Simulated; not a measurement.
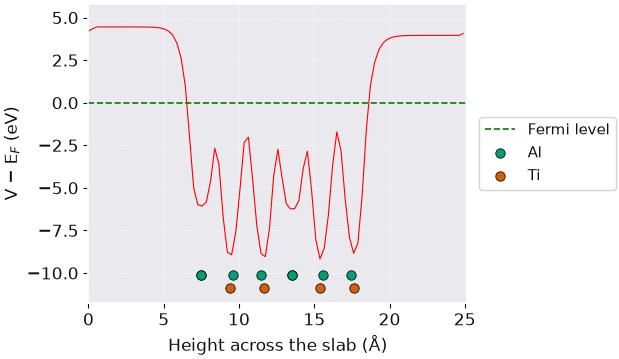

Write a caption with the findings.

Plane-averaged electrostatic potential energy of an electron across the slab; circles at the bottom mark the heights of the atoms. System: a (010) slab cut from TiAl₂ (Cmmm), ended by TiAl above and Al below, 12 atoms in the cell. Level of theory: DFT PBEsol, scalar-relativistic, plane waves, PAW, no spin polarisation, 9×9×1 k mesh, 420 eV cutoff.

The work function is 3.96 eV at the right face and 4.45 eV at the left. The vacuum level is 0.50 eV higher at the left than at the right, so the slab carries a dipole along its normal; the ramp in the vacuum, at or near the edge of the plot, is the dipole correction that keeps each side flat. The outermost atoms are 10.2 Å apart, which leaves 15.0 Å of vacuum in a cell 25.2 Å high.

The atoms aren't at rest in this cell (largest force 0.8 eV/Å), so the relaxed material can differ.

The PBEsol single point behind this (12 atoms in its input) took 35 s of wall time on one thread of Intel Xeon Platinum 8488C (Sapphire Rapids), with a peak memory of 0.71 GiB. The host was shared with other jobs. The program was a development build.
